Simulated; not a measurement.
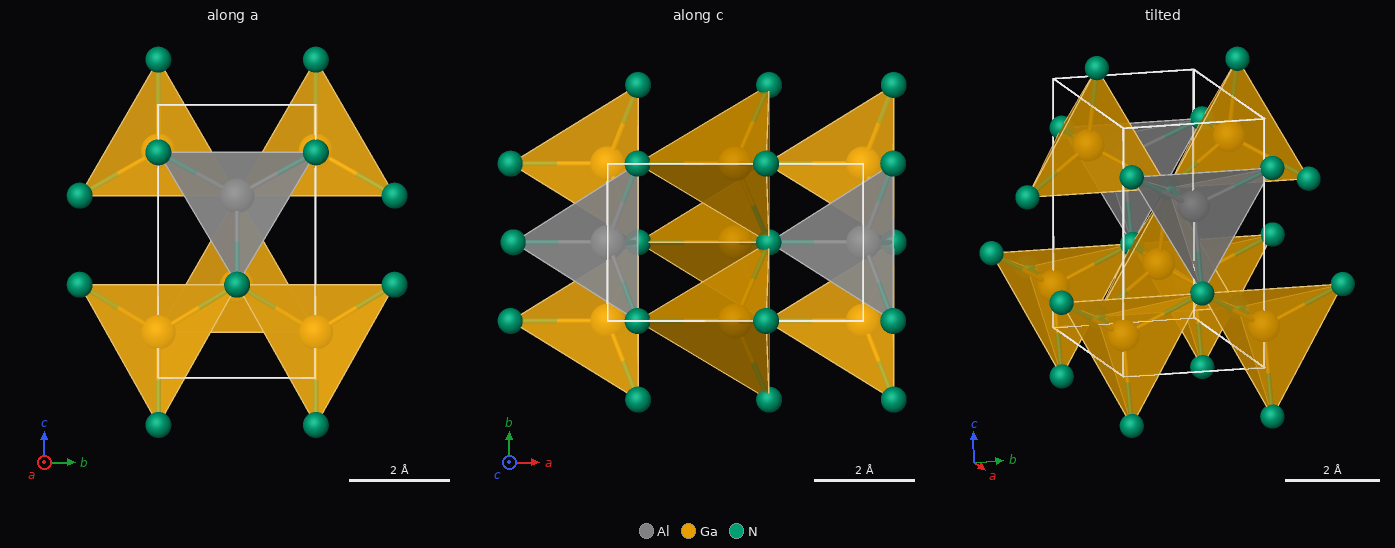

The figure gives a polyhedral picture of the atoms, viewed along the a axis, along the c axis and slightly off an axis. One conventional unit cell is framed, with atoms on its boundary repeated. Some atoms of the next cells are drawn as well. Cell: a = 5.130 Å, b = 3.157 Å, c = 5.466 Å, α = 90.00°, β = 90.04°, γ = 90.00°.

This is AlGa3N4. Space group: Pm (No. 6). Lattice: primitive monoclinic. Cell content 1 Al, 3 Ga, 4 N; Z = 1. The polyhedra are AlN4 tetrahedra and GaN4 tetrahedra; they share corners. About every Al there are four N in a tetrahedral arrangement at about 1.9 Å. The coordination shell of Ga holds four N in a tetrahedral arrangement at about 1.9 Å. Coordination numbers (contacts within bonding distance): N 4. The bonds build a three-dimensional framework.

The initial geometry was a structure listed in the Materials Project. A relaxation with DFT, r2SCAN+rVV10, plane waves, PAW gave the geometry drawn.

The r2SCAN+rVV10 relaxation behind this (8 atoms in its input) took 53 s of wall time on 4 threads of Arm Neoverse V1, with a peak memory of 0.69 GiB. The host was shared with other jobs. The program was a development build.
